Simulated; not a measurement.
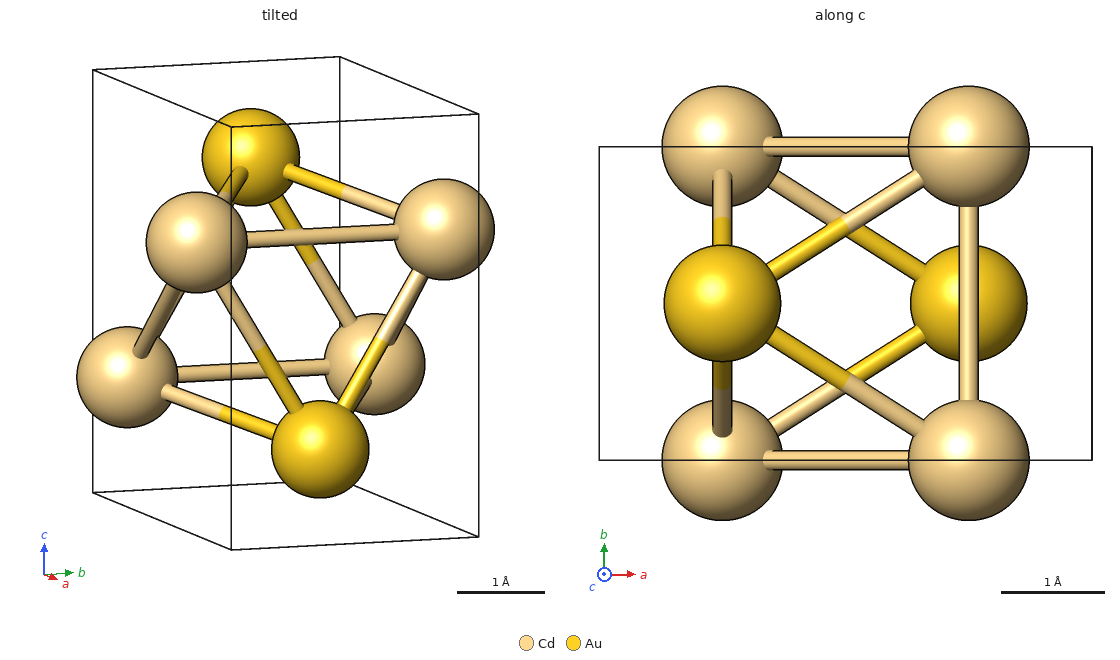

Shown here is a ball-and-stick view of the crystal, taken slightly off an axis and along the c axis. The frame is the conventional unit cell; atoms at its boundary are shown with their periodic copies. Cell: a = 4.79 Å, b = 3.05 Å, c = 4.97 Å, α = 90.00°, β = 90.00°, γ = 90.00°.

Starting structure: a structure as deposited in the Crystallography Open Database. Earlier steps of the study, as a rule a relaxation of our own, may have changed the cell and positions, so they can lie some per cent off the listed ones. It was run through an electronic-structure code as a DFT input.

Q: Summary of the structure:

A: Chemical formula CdAu. The space group is Pmma (No. 51); the lattice is primitive orthorhombic. It has 4 atoms to the cell (2 Cd, 2 Au). About every Cd there are eight Au and four Cd (about 2.9 Å to Au, 3.1 Å to Cd). Each Au is bonded to eight Cd and four Au (about 2.9 Å to Cd, 3.0 Å to Au). The bonds build a three-dimensional framework.

Method used: DFT PBEsol, scalar-relativistic, plane waves, PAW. It ran with E_cut = 420 eV, a 10×14×10 mesh of k-points, Gaussian smearing of 0.1 eV, no spin polarisation.

Q: Predict the gap.

A: No gap: in this calculation bands cross the Fermi level.

Q: What are the atomic charges by Bader's partition?

A: Cd +0.47 e; Au -0.47 e.

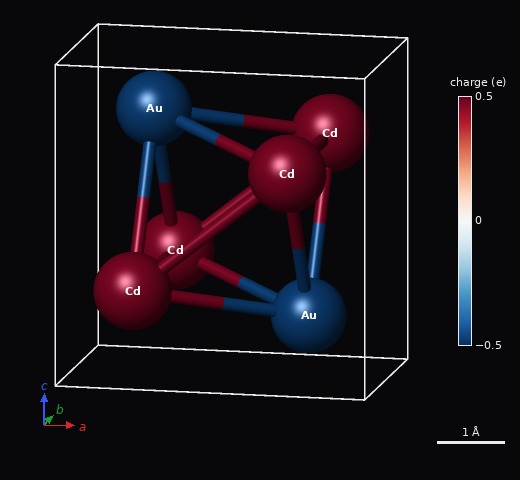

The atoms coloured by those charges. The run's cell of 4 atoms is drawn.

Q: Do the forces and the stress vanish for this geometry?

A: Yes. All forces vanish to within 0.01 eV/Å. The pressure is 0.0 GPa, close to zero.

Cost: a run of the PBEsol single point behind this (4 atoms in its input) took 51 s on one thread of AMD EPYC 9R45 (Zen 5), with a peak memory of 1.6 GiB. Command: `dft run input.yaml --threads 1 --pin off --max-ram 2560MiB --backend cpu --events-out ev --progress --plain --runs-dir out`. The host was shared with other jobs. The program was a development build.
